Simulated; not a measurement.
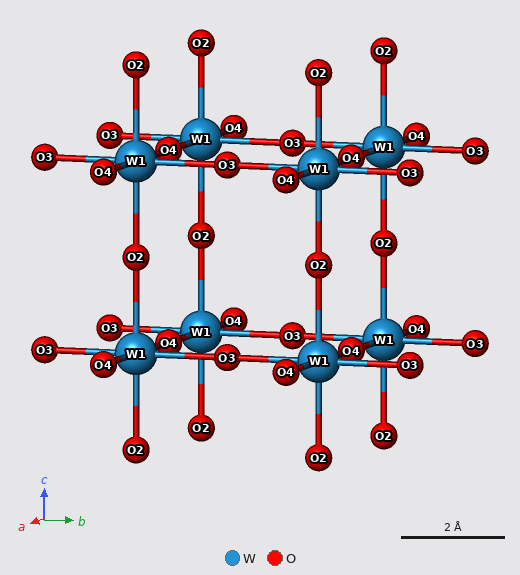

Reference structure: a crystal of WO₃ (built on the database structure type) at its r2SCAN-relaxed geometry. A ball-and-stick model of the cell of the calculation, seen slightly off an axis.

All numbers below come from DFT, r2SCAN, plane waves, PAW. Set-up: plane-wave cutoff 500 eV; k-point mesh 6 × 6 × 6; occupations fixed; no spin polarisation.

The variant: The cell is strained by −1.2 % along b and none across it (volume −1.2 %). The atoms were relaxed with r2SCAN under that strain, and this is a single point on that geometry.

Question: Predict the response.

Answer: Among the bonded contacts that change: O–W 1.898 → 1.875 to 1.898 Å. The space group (tolerance 0.01 Å) goes from Pm-3m (No. 221) to P4/mmm (No. 123). It costs 4.3 meV per atom. Pressure: 0.0 GPa before, 3.2 GPa after. The principal stresses (compression positive) are 8.5 GPa along b and 0.6 GPa across it. All forces vanish by symmetry.

Of two timed runs behind this (r2SCAN single point; inputs of 4 atoms), the shorter needed 1.6 s of wall time and the longer 2.5 s, on 4 threads of Intel Xeon Platinum 8259CL (Skylake/Cascade Lake). The hosts were shared, so the times are rough. The program was a development build.
